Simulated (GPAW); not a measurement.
# SiTe2 (P-3m1) in GPAW: convergence with convergence criteria

Aim: find how far convergence criteria must go before the results for SiTe2 settle, at LDA. This setting moves, with any that are tied to it; all else stays.

Program: GPAW 26.7.0. These are calculated values, not measurements. Logs are shortened: lines on timing, memory, paths and dates and some standing lists are left out, and cuts for length are marked. The log counts tension as positive stress, the text compression.

## Step 1: The structure

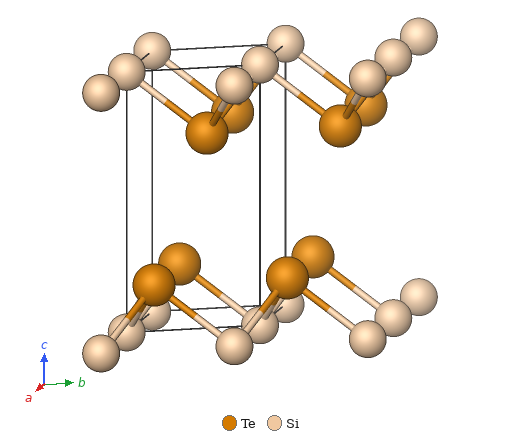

The structure, seen slightly off an axis (tellurium orange, silicon light orange).

The cell comes from a database or a generator and needn't be the stable form of this composition.

## Step 2: With convergence criteria density=0.001 energy=0.01 eigenstates=0.0001

Input file run.py:

```python
from ase.dft.bandgap import bandgap
from ase.io import read, write
from ase.units import GPa
from gpaw import GPAW, PW

atoms = read('POSCAR')

calc = GPAW(mode=PW(600),
            xc='LDA',
            kpts={'size': (6, 6, 3), 'gamma': True},
            occupations={'name': 'fermi-dirac', 'width': 0.05},
            nbands=17,
            convergence={'density': 0.001, 'energy': 0.01, 'eigenstates': 0.0001},
            maxiter=100,
            txt='gpaw.txt')
atoms.calc = calc
energy = atoms.get_potential_energy()
forces = atoms.get_forces()
stress = atoms.get_stress()
calc.write('gs.gpw')
write('result.traj', atoms)
print(f'Energy: {energy:.6f} eV')
print('Forces (eV/A):')
print(forces.round(4))
print('Stress (GPa):', (stress / GPa).round(3))
print('Fermi level:', round(calc.get_fermi_level(), 4), 'eV')
print(f'Gap: {bandgap(calc)[0]:.4f} eV, direct: {bandgap(calc, direct=True)[0]:.4f} eV')
```

Input file POSCAR:

```
SiTe2
1.0
    3.8004703723      0.0000000000      0.0000000000
   -1.9002351861      3.2913038887      0.0000000000
    0.0000000000      0.0000000000      7.0790864000
Te Si
2 1
Direct
    0.6666666667      0.3333333333      0.2265916000
    0.3333333333      0.6666666667      0.7734084000
    0.0000000000      0.0000000000      0.0000000000
```

Potentials or basis: the program's PAW data sets (release 1.2.1) made for this functional, pw.

On the command line:

```
$ OMP_NUM_THREADS=1 python run.py
```

It took 18 s on 1 thread of Arm Neoverse N1, shared host; peak memory 0.17 GiB.

What came out:

```
Free energy            : -13.5792 eV
Pressure               : -2.8 GPa
Largest force          : 0.055 eV/Å
Band gap on the k mesh : none (metal or under the smearing width)
```

## Step 3: With convergence criteria default

Edit run.py of step 2 so:

```diff
@@ -12,3 +12,2 @@
             nbands=17,
-            convergence={'density': 0.001, 'energy': 0.01, 'eigenstates': 0.0001},
             maxiter=100,
```

POSCAR is that of step 2.

Potentials or basis: the program's PAW data sets (release 1.2.1) made for this functional, pw.

On the command line:

```
$ OMP_NUM_THREADS=1 python run.py
```

Wall time 24 s (1 thread of Arm Neoverse N1, shared host); peak memory 0.17 GiB.

Results (log left out):

| Item | Value |
| --- | --- |
| Free energy | -13.5792 eV |
| Pressure | -2.8 GPa |
| Largest force | 0.046 eV/Å |
| Band gap on the k mesh | none (metal or under the smearing width) |

## Step 4: With convergence criteria density=1e-05 energy=1e-05

Edit run.py of step 3 so:

```diff
@@ -12,2 +12,3 @@
             nbands=17,
+            convergence={'density': 1e-05, 'energy': 1e-05},
             maxiter=100,
```

POSCAR is that of step 3.

On the command line:

```
$ OMP_NUM_THREADS=1 python run.py
```

Run time: 26 s. Hardware: 1 thread of Arm Neoverse N1, shared host; peak memory 0.17 GiB.

The run converged. Its results:

```yaml
Free_energy: -13.5792 eV
Pressure: -2.8 GPa
Largest_force: 0.046 eV/Å
Band_gap_on_the_k_mesh: none (metal or under the smearing width)
```

## Step 5: With convergence criteria density=1e-05 forces=0.0001

Edit run.py of step 4 so:

```diff
@@ -12,3 +12,3 @@
             nbands=17,
-            convergence={'density': 1e-05, 'energy': 1e-05},
+            convergence={'density': 1e-05, 'forces': 0.0001},
             maxiter=100,
```

POSCAR is that of step 4.

On the command line:

```
$ OMP_NUM_THREADS=1 python run.py
```

Wall time 27 s (1 thread of Arm Neoverse N1, shared host); peak memory 0.17 GiB.

The run converged. Its results:

```
Free energy            : -13.5792 eV
Pressure               : -2.8 GPa
Largest force          : 0.046 eV/Å
Band gap on the k mesh : none (metal or under the smearing width)
```

## Step 6: With convergence criteria density=1e-06 energy=1e-06 eigenstates=1e-10

Edit run.py of step 5 so:

```diff
@@ -12,3 +12,3 @@
             nbands=17,
-            convergence={'density': 1e-05, 'forces': 0.0001},
+            convergence={'density': 1e-06, 'energy': 1e-06, 'eigenstates': 1e-10},
             maxiter=100,
```

POSCAR is that of step 5.

Potentials or basis: the program's PAW data sets (release 1.2.1) made for this functional, pw.

On the command line:

```
$ OMP_NUM_THREADS=1 python run.py
```

gpaw.txt:

```text
__  _  _
 | _ |_)|_||  |
 |__||  | ||/\| - 26.7.0

Input parameters:
  mode=PW(ecut=600.0),
  convergence={'density': 1e-06, 'energy': 1e-06, 'eigenstates': 1e-10},
  kpts=MonkhorstPack(size=(6, 6, 3), gamma=True),
  maxiter=100,
  nbands=17,
  occupations=Occupations(name='fermi-dirac', width=0.05),
  xc=XC(name='LDA')

Diagonalizing LCAO Hamiltonian
Converting LCAO to pw mode

        Te

            Te

       Si

Atoms  # Å, Bohr magnetons
|   | symbol |         x |        y |        z |    initial magnetic moments |
|---|--------|-----------|----------|----------|-----------------------------|
| 0 |     Te |  1.900235 | 1.097101 | 1.604062 | ( 0.0000,  0.0000,  0.0000) |
| 1 |     Te | -0.000000 | 2.194203 | 5.475025 | ( 0.0000,  0.0000,  0.0000) |
| 2 |     Si |  0.000000 | 0.000000 | 0.000000 | ( 0.0000,  0.0000,  0.0000) |

Unit cell  # Å
| periodic |         x |        y |        z |  lengths |     angles |
|----------|-----------|----------|----------|----------|------------|
|      yes |  3.800470 | 0.000000 | 0.000000 | 3.800470 |  90.000000 |
|      yes | -1.900235 | 3.291304 | 0.000000 | 3.800470 |  90.000000 |
|      yes |  0.000000 | 0.000000 | 7.079086 | 7.079086 | 120.000000 |

Number of symmetries: 12
Symmetry operations  # r_c * U_cc + t_c -> r_c
|    | kind |            matrix            |
|----|------|------------------------------|
|  0 |  σ   |  1, 1, 0,  0,-1, 0,  0, 0, 1 |
|  1 |  S6  |  1, 1, 0, -1, 0, 0,  0, 0,-1 |
|  2 |  E   |  1, 0, 0,  0, 1, 0,  0, 0, 1 |
|  3 |  C2  |  1, 0, 0, -1,-1, 0,  0, 0,-1 |
|  4 |  C2  |  0, 1, 0,  1, 0, 0,  0, 0,-1 |
|  5 |  C3  |  0, 1, 0, -1,-1, 0,  0, 0, 1 |
|  6 |  S6  |  0,-1, 0,  1, 1, 0,  0, 0,-1 |
|  7 |  σ   |  0,-1, 0, -1, 0, 0,  0, 0, 1 |
|  8 |  σ   | -1, 0, 0,  1, 1, 0,  0, 0, 1 |
|  9 |  i   | -1, 0, 0,  0,-1, 0,  0, 0,-1 |
| 10 |  C3  | -1,-1, 0,  1, 0, 0,  0, 0, 1 |
| 11 |  C2  | -1,-1, 0,  0, 1, 0,  0, 0,-1 |

BZ-sampling:
  Number of BZ points: 108
  Number of IBZ points: 17

  Monkhorst-Pack size: [6, 6, 3]
  Monkhorst-Pack shift: [0.08333333333333333, 0.08333333333333333, 0.0]

K-points  # in reciprocal-cell coordinates
|     |                                coordinates |     weight |
|-----|--------------------------------------------|------------|
|   0 | (  0.00000000,   0.00000000,   0.00000000) | 0.00925926 |
|   1 | (  0.00000000,   0.00000000,   0.33333333) | 0.01851852 |
|   2 | (  0.16666667,   0.00000000,  -0.33333333) | 0.05555556 |
|   3 | (  0.16666667,   0.00000000,   0.00000000) | 0.05555556 |
|   4 | (  0.16666667,   0.00000000,   0.33333333) | 0.05555556 |
|   5 | (  0.33333333,  -0.16666667,   0.00000000) | 0.05555556 |
|   6 | (  0.33333333,  -0.16666667,   0.33333333) | 0.11111111 |
|   7 | (  0.33333333,   0.00000000,  -0.33333333) | 0.05555556 |
|   8 | (  0.33333333,   0.00000000,   0.00000000) | 0.05555556 |
|   9 | (  0.33333333,   0.00000000,   0.33333333) | 0.05555556 |
| ... |                                            |            |
|  16 | (  0.50000000,   0.50000000,   0.33333333) | 0.05555556 |

Plane wave coefficients: 2971
Cutoff: 600.0 eV

Spin-components: 1 (collinear spins)
Bands:           17
Projectors:      15
Spin-degeneracy: 2
Datatype:        complex128

Parallelization:
  kpt:    1
  domain: 1
  band:   1

Density:
  Valence electrons: 16.0
  Components: 1
  Grid points: [24 24 40]
  Charge: 0.0  # |e|

Potential:
  Grid points: [24 24 40]

species:
  Te:
    name:    Tellurium
    Z:       52.0
    valence: 6
    core:    46
    charge:  0.0  # [|e|]
    compensation charges:
      type: gauss
      rc: 0.36  # [Å]
      lmax: 2
    cutoffs:
      filter: 2.09  # [Å]
      core: 3.17  # [Å]
    projectors
    | kind |    occ | energy [eV] | rcut [Å] |
    |------|--------|-------------|----------|
    |   5s |  2.000 |     -15.337 |    1.180 |
    |   5p |  4.000 |      -6.113 |    1.196 |
    |    s |        |      11.875 |    1.180 |
    |    p |        |      21.098 |    1.196 |
    |    d |        |       0.000 |    1.238 |

    Using partial waves for Te as LCAO basis

  Si:
    name:    Silicon
    Z:       14.0
    valence: 4
    core:    10
    charge:  0.0  # [|e|]
    compensation charges:
      type: gauss
      rc: 0.33  # [Å]
      lmax: 2
    cutoffs:
      filter: 1.86  # [Å]
      core: 2.06  # [Å]
    projectors
    | kind |    occ | energy [eV] | rcut [Å] |
    |------|--------|-------------|----------|
    |   3s |  2.000 |     -10.878 |    1.058 |
    |   3p |  2.000 |      -4.162 |    1.058 |
    |    s |        |      16.334 |    1.058 |
    |    p |        |      23.049 |    1.058 |
    |    d |        |       0.000 |    1.058 |

    Using partial waves for Si as LCAO basis

Reference energy: -377133.705469  # eV

eigensolver:
  PPCG
  Converge bands: occupied
  niter=2

density mixing:
  MSR1-Mixer
  Pratt-step length: 0.05
  Maximum mixing coefficient: 0.75
  Old densities: 10
  SVD Regularization: 0.005
  Good broyden scale: 1.0
  Trust region scale: 1.0
  Backstep threshold: 4.0
  History deletion threshold: 6.0
  Fourier metric: weight=20.0, sigma=0.015

occupation numbers:
  Fermi-Dirac:
    width: 0.0500  # eV

poisson solver:
  ecut: 4800.0  # eV

xc functional:
  name: None

convergence criteria:
- Maximum integral of absolute [dens]ity change: 1e-06 electrons / valence electron
- Maximum [total energy] change in last 3 cyles: 1e-06 eV / valence electron
- Maximum integral of absolute [eigenst]ate change: 1e-10 eV^2 / valence electron
maximum number of iterations: 100

SCF iterations
|iter     | |      energy | eigst |  dens |
|---------|-|-------------|-------|-------|
|iter:   1| |  -13.622192 | -0.14 |       |
|iter:   2| |  -13.620924 | -2.11 | -1.16 |
|iter:   3| |  -13.585621 | -3.08 | -1.19 |
|iter:   4| |  -13.572602 | -3.40 | -1.64 |
|iter:   5| |  -13.572315 | -4.87 | -2.23 |
|iter:   6| |  -13.572343 | -5.69 | -2.56 |
|iter:   7| |  -13.572346 | -6.80 | -3.37 |
|iter:   8| |  -13.572346c| -7.98 | -4.03 |
|iter:   9| |  -13.572346c| -9.32 | -4.92 |
|iter:  10| |  -13.572346c|-10.47c| -5.67 |
|iter:  11| |  -13.572346c|-10.95c| -6.43c|

Converged in 11 steps
Energy contributions relative to reference atoms: (reference = -377133.705469)

Energy contributions:
  Kinetic:          15.332084
  Coulomb:         -14.309604
  Zero:              0.201112
  External:          0.000000
  Xc:              -14.789077
  Entropy:          -0.013723
  Spinorbit:         0.000000
  ----------------------------
  Free energy:     -13.579207
  Extrapolated:    -13.572346

dipole moment: (-4.148805, -7.185941, -15.455849)  # |e|*Ang

Fermi level: 4.987
Eigenvalues  # (at kpt = [0.000, 0.000, 0.000])
| band index |      eig [eV] | occ [0-2] |
|------------|---------------|-----------|
|          0 |        -8.495 |     2.000 |
|          1 |        -6.567 |     2.000 |
|          2 |        -1.431 |     2.000 |
|          3 |         3.999 |     2.000 |
|          4 |         4.309 |     2.000 |
|          5 |         4.309 |     2.000 |
[... 9 lines left out ...]
|         15 |        13.019 |     0.000 |
|         16 |        13.190 |     0.000 |

No gap
No difference between direct/indirect transitions

Forces  # eV/Ang
|        x |       y |        z |
|----------|---------|----------|
|  0.00000 | 0.00000 | -0.04594 |  # Te   0
|  0.00000 | 0.00000 |  0.04594 |  # Te   1
| -0.00000 | 0.00000 |  0.00000 |  # Si   2

Stress tensor  # eV/Ang^3
|         x |         y |        z |
|-----------|-----------|----------|
|  0.020689 | -0.000000 | 0.000000 |
| -0.000000 |  0.020689 | 0.000000 |
|  0.000000 |  0.000000 | 0.010448 |

# Writing to gs.gpw (mode='')
```

stdout:

```text
Energy: -13.572346 eV
Forces (eV/A):
[[ 0.      0.     -0.0459]
 [ 0.      0.      0.0459]
 [-0.      0.      0.    ]]
Stress (GPa): [ 3.315  3.315  1.674  0.     0.    -0.   ]
Fermi level: 4.9867 eV
Gap: 0.0000 eV, direct: 0.0000 eV
```

It took 30 s on 1 thread of Arm Neoverse N1, shared host; peak memory 0.17 GiB.

What came out:

- Free energy: -13.5792 eV
- Pressure: -2.8 GPa
- Largest force: 0.046 eV/Å
- Band gap on the k mesh: none (metal or under the smearing width)

## Step 7: Result

```tsv
convergence criteria	energy less the tightest run, at zero smearing (meV/atom)	largest force (eV/Å)	SCF cycles	CPU time (s)	peak memory (GiB)
density=0.001 energy=0.01 eigenstates=0.0001	0.00	0.055	7	18	0.17
default	0.00	0.046	8	24	0.17
density=1e-05 energy=1e-05	0.00	0.046	10	26	0.17
density=1e-05 forces=0.0001	0.00	0.046	11	27	0.17
density=1e-06 energy=1e-06 eigenstates=1e-10	0.00	0.046	11	30	0.17
```

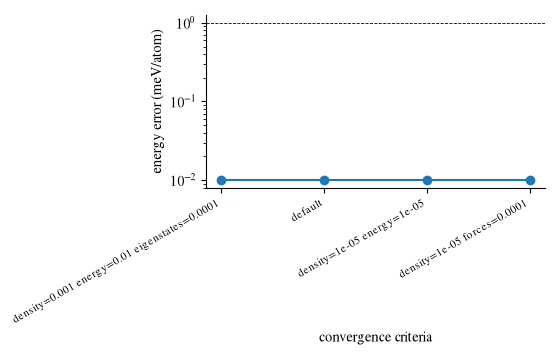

Size of the energy error against the tightest run, which is left out; errors under 0.01 meV/atom are drawn at 0.01, and the dashed line marks 1 meV/atom.

Against the tightest run, the energy stays within 1 meV/atom from density=0.001 energy=0.01 eigenstates=0.0001 on; the largest force stays within 0.005 eV/Å from default on. The tightest run that finished is the yardstick and may itself not be fully converged.
